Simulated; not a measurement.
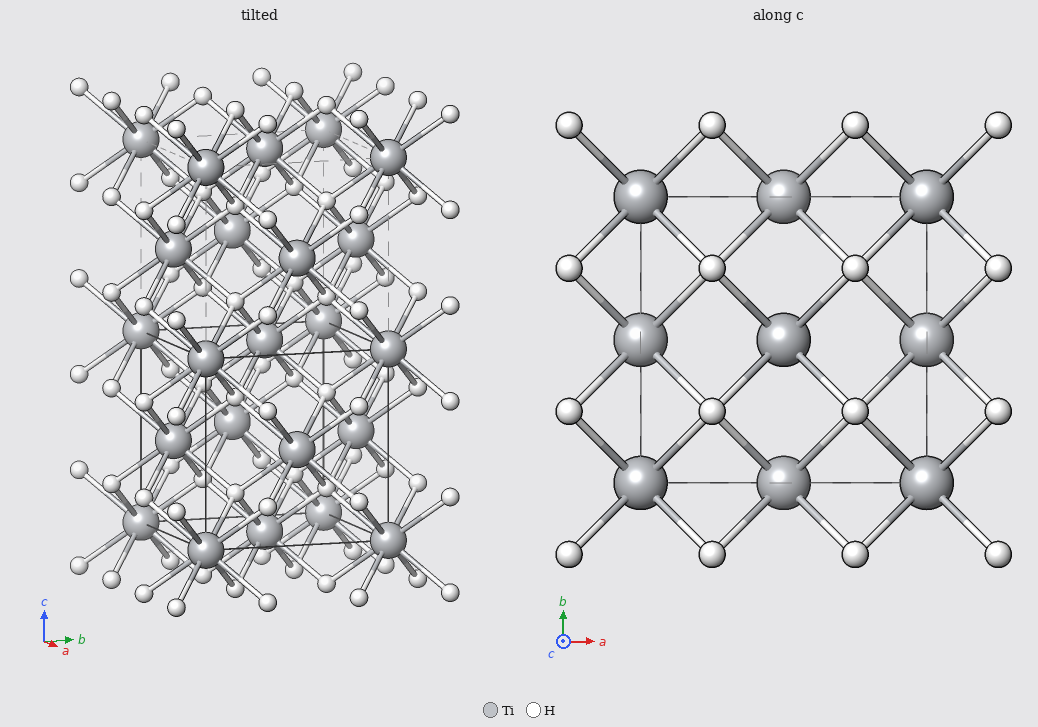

Ball-and-stick drawing of the structure, looking slightly off an axis and along the c axis. The solid frame is a single conventional unit cell within a 1×1×2 block. A few atoms beyond the faces are included. Cell: a = 4.356 Å, b = 4.356 Å, c = 4.356 Å, α = 90.00°, β = 90.00°, γ = 90.00°.

In words:

- It has the composition TiH2.
- The atoms follow space group Fm-3m (No. 225); the Bravais lattice is face-centred cubic.
- The structure type is fluorite (CaF₂ type).
- In the cell are 4 Ti, 8 H, which makes 4 formula units.
- Ti bonds to eight H in a cubic arrangement at about 1.9 Å. H is linked to four Ti in a tetrahedral arrangement at about 1.9 Å. Some metal-metal contacts may not be counted.
- The bonds build a three-dimensional framework.

Its origin is a structure as deposited in the Crystallography Open Database. It was relaxed with the program, DFT PBE+D3(BJ), scalar-relativistic, plane waves, PAW.

The PBE+D3(BJ) cell relaxation behind this (3 atoms in its input) took 14 s (wall time) on one thread of Arm Neoverse V1. The host was shared, so the time is rough. The program was a development build.
